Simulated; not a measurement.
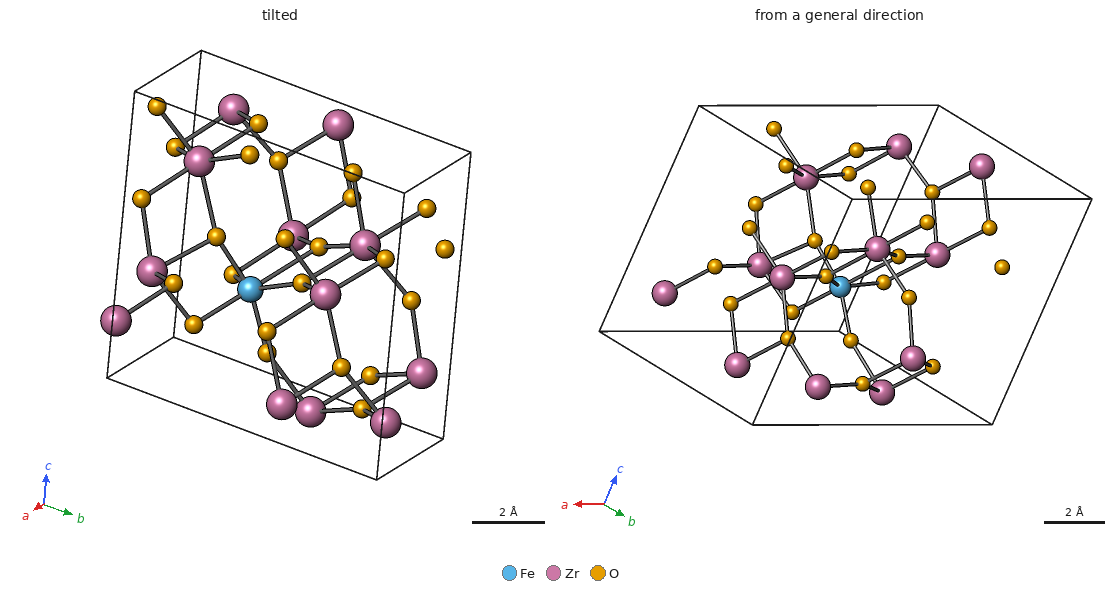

View slightly off an axis and from a general direction, drawn as a ball-and-stick model. The lines enclose the supercell; boundary atoms appear with their images. The host is ZrO2, in a cell of 30 sites, and the cell is neutral.

Question: Identify the point defect.

Answer: Iron on a zirconium site (a substitutional impurity). It is bonded to six O at about 1.9 to 2.5 Å. Some metal-metal contacts may not be counted.

Level of theory and settings: unnamed code, DFT PBE, scalar-relativistic, plane waves, PAW, a 420 eV plane-wave basis, k-grid 2×2×2, Gaussian smearing of 0.01 eV, collinear spins.

Question: Is the defect spin-polarised?

Answer: Yes, a net moment of 4.0 μB per cell in this solution.

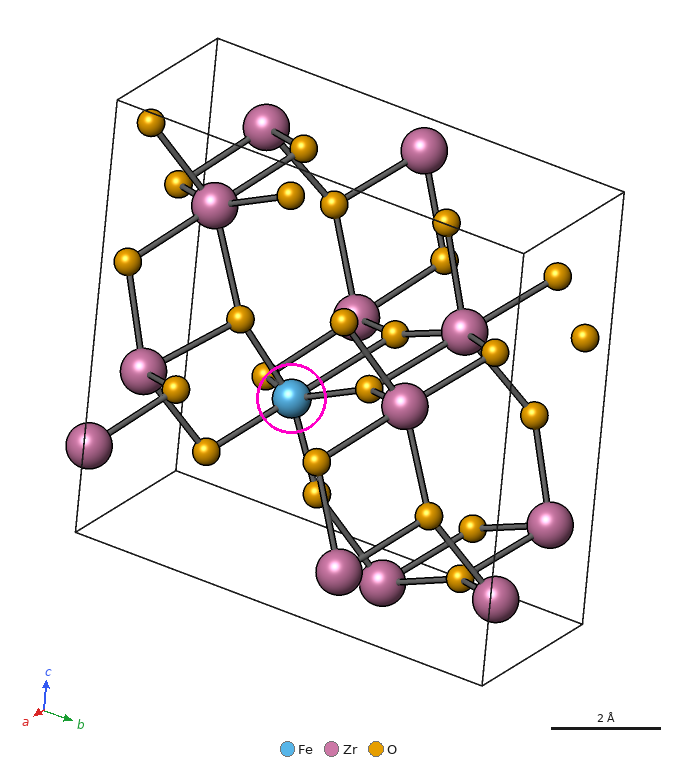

The same cell with a ring at the defect's site.

The atoms were relaxed in the host's cell with the program, DFT PBE, scalar-relativistic, plane waves, PAW.

The PBE relaxation behind this (30 atoms in its input) took 59 s of wall time on 4 threads of Intel Xeon Platinum 8488C (Sapphire Rapids), with a peak memory of 1.8 GiB. The machine was shared with other jobs. The program was a development build.
